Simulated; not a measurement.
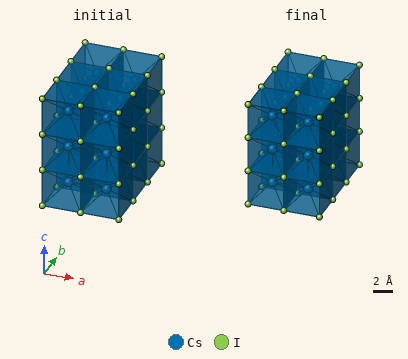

The structure of solid CsI (set up in Pm-3m) before (left) and after (right) a relaxation, at one scale.

Style: polyhedral. Shown: the cell of the calculation, repeated 1 × 2 × 2 with one cell outlined, from a free direction.

Case: relaxed at 6 GPa.

Method: DFT LDA, scalar-relativistic, plane waves, PAW. Set-up: plane-wave cutoff 420 eV; k-point mesh 6 × 6 × 6; occupations fixed; target pressure 6 GPa; no spin polarisation; cell and atoms relaxed; force threshold 0.001 eV/Å; at most 60 steps.

Q: What changed between the two?

A: The atoms keep their places relative to the cell (all moves are under 0.005 Å). The drawn cell changes as follows: a = b = c 4.402 → 4.107 Å (−6.7 %); the volume changes by −18.8 %. Near-neighbour distances that change, for instance: Cs–I 3.812 → 3.557 Å. The space group stays Pm-3m (No. 221). The energy rises by 121 meV per atom in 4 accepted moves (5 points after the start). With the target pressure of 6 GPa, the enthalpy E + pV changes by −179 meV per atom. All forces vanish by symmetry, so only the cell relaxes. The pressure goes from −0.01 to 5.99 GPa. The SCF was repeated once at an unchanged geometry on a basis and grid sized afresh for the cell, which shifted the energy by 0.7 meV per atom at most.

The LDA cell relaxation behind this (2 atoms in its input) took 13 s of wall time on one thread of Intel Xeon Platinum 8259CL (Skylake/Cascade Lake), with a peak memory of 0.42 GiB. Launch command: `dft run input.yaml --threads 1 --pin off --max-ram 1228MiB --backend cpu --events-out ev --progress --plain --runs-dir out`. The host was shared, so the time is rough. The program was a development build.
